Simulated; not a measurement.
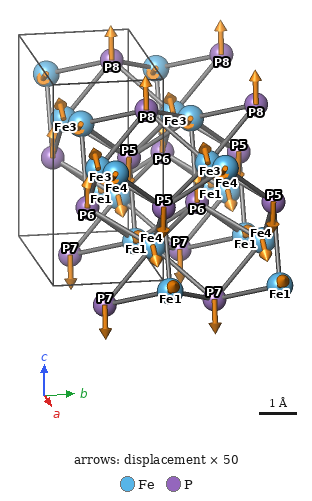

This is a relaxation of a crystal of FeP (set up in Pnma) (coarse preliminary run). The starting structure is drawn; orange arrows show the displacements (the part carried along by the change of the cell is left out), 50 times their true length.

Style: ball-and-stick. Shown: the cell of the calculation, repeated 2 × 2 × 1 with one cell outlined, slightly off an axis.

Computed with an electronic-structure code, DFT PBEsol, scalar-relativistic, plane waves, PAW. Set-up: plane-wave cutoff 420 eV; k-point mesh 4 × 6 × 4; occupations gaussian; smearing width 0.1 eV; collinear spin; cell and atoms relaxed; force threshold 0.05 eV/Å; at most 80 steps.

**What did the optimiser do to the structure, and how much energy did it gain?**

Over 3 accepted moves (4 points after the start) the energy falls by 33.0 meV per atom. The largest force component goes from 0.22 to 0.028 eV/Å. The pressure goes from −13.25 to −0.01 GPa. At 1 point the geometry stayed and the basis and grid were re-selected for the new cell (energy shift of 0.3 meV per atom at most each time). The largest moves relative to the cell, 0.020 Å, are those of P atoms. Largest moves by element: P 0.020 Å, Fe 0.017 Å. Cell: a 5.187 → 5.093 Å (−1.8 %), b 3.093 → 3.001 Å (−3.0 %), c 5.793 → 5.707 Å (−1.5 %). Volume −6.1 %. Among the contacts that change: Fe–P 2.262 → 2.204 Å, Fe–P 2.348 → 2.294 Å, Fe–Fe 2.657 → 2.606 Å, Fe–P 2.278 → 2.229 Å. The space group stays Pnma (No. 62). The run may lie on a higher electronic state than the lowest, so the end point isn't shown to be the ground-state structure.

Run time: a run of the PBEsol cell relaxation behind this (8 atoms in its input) took 2.4 min on 2 threads of Arm Neoverse N1, with a peak memory of 0.57 GiB. Command: `dft run input.yaml --threads 2 --pin off --max-ram 5120MiB --backend cpu --events-out ev --progress --plain --runs-dir out`. The host was shared, so the time is rough. The program was a development build.
